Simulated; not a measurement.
CeNi$_{2}$As$_{2}$

```xyz
10
Lattice="4.0427 0.0000 0.0000 0.0000 4.0427 0.0000 0.0000 0.0000 10.4287" Properties=species:S:1:pos:R:3 pbc="T T T"
Ce    0.0000    0.0000    0.0000
Ce    2.0214    2.0214    5.2144
As    0.0000    0.0000    3.8480
As    2.0214    2.0214    9.0624
As    0.0000    0.0000    6.5807
As    2.0214    2.0214    1.3664
Ni    0.0000    2.0214    2.6072
Ni    2.0214    0.0000    7.8216
Ni    2.0214    0.0000    2.6072
Ni    0.0000    2.0214    7.8216
```

Space group I4/mmm; a structure from a database of computed crystals, not necessarily the ambient phase; the SCF solution may not be the lowest one; no Hubbard U on the f states and no spin–orbit coupling; spin-polarised.

Computed with Kohn-Sham DFT of a periodic cell, BLYP with D4, built-in PAW.

Core electrons are frozen (PAW), and the valence fields are smoothed inside the atomic spheres.

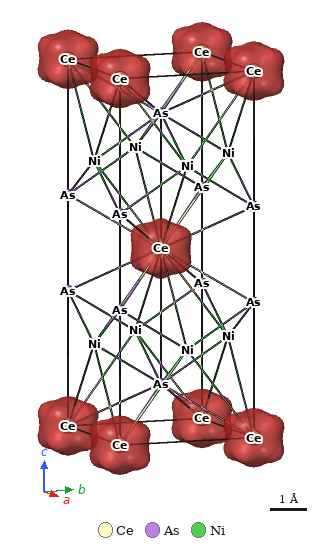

Figure 1. Isosurface of the spin density (up minus down) at +0.04 e/Å³ (red), seen slightly off an axis. Sticks mark near contacts.

### Which atoms carry the moments, and with what signs?

The spin density sits on Ce: +0.6 μB (×2) in one cell of 10 atoms: parallel moments, as they must be, since the calculation's own cell holds one magnetic site. The cell of the calculation (5 atoms) carries 0.6 μB of net spin moment.

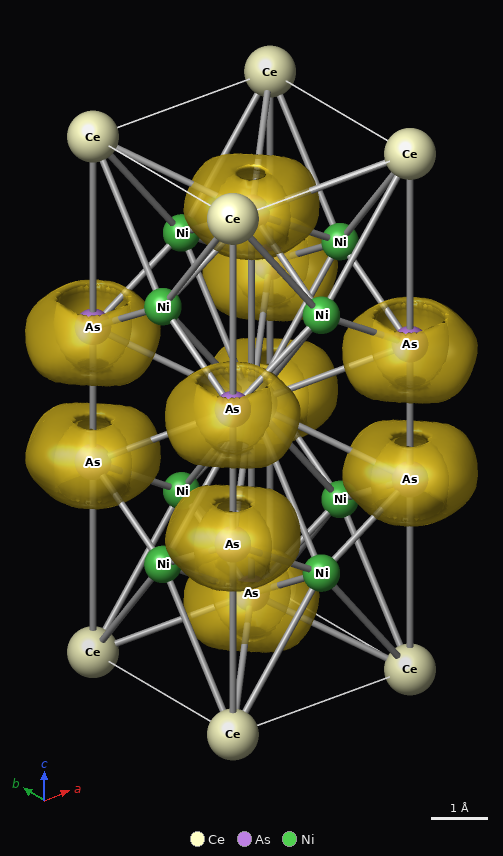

Figure 2. Isosurface of the electron localisation function at 0.6 (yellow), seen at an oblique angle. Core shells and regions of very low density are left out. Sticks mark near contacts.

### Identify the bonds, lone pairs and shells in this picture.

At this value the surface marks out four regions wrapped around As (the valence shell of each), counted in one cell of 10 atoms. Regions shared between cells count once. Profiles from the grid: Ni–As (2.37 Å): the ELF is about 0.40 at the midpoint. As–As (2.73 Å): the ELF is about 0.45 at the midpoint.

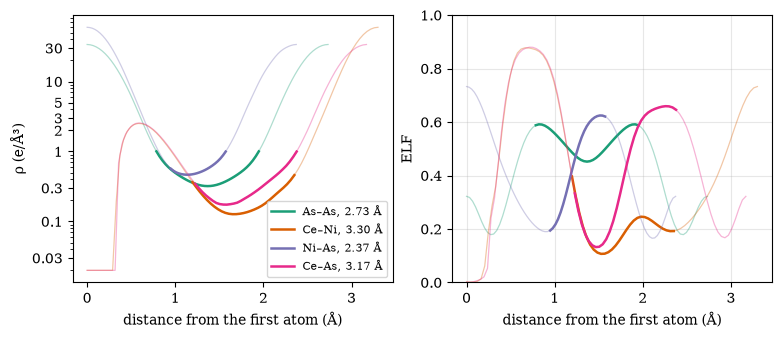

Figure 3. Valence pseudo-density and electron localisation function along straight lines between neighbouring atoms. Thin, pale parts lie inside the atomic spheres.

### Compare the contacts.

As–As (2.73 Å): ρ at the midpoint is about 0.32 e/Å³; the ELF is about 0.45 at the midpoint.
Ce–Ni (3.30 Å): ρ at the midpoint is about 0.13 e/Å³; the ELF is about 0.10 at the midpoint: no shared electron pair shows on this line.
Ni–As (2.37 Å): ρ is about 0.47 e/Å³ halfway; the ELF is about 0.40 at the midpoint.
Ce–As (3.17 Å): ρ is about 0.17 e/Å³ halfway; the ELF is about 0.15 at the midpoint.

The BLYP+D4 cell relaxation behind this (5 atoms in its input) took 2.6 min (wall time) on 2 threads of Intel Xeon 6975P-C (Granite Rapids), with a peak memory of 0.83 GiB. Launch command: `dft run input.yaml --threads 2 --pin off --max-ram 5632MiB --backend cpu --events-out ev --progress --plain --runs-dir out`. The host was shared with other jobs. The program was a development build.
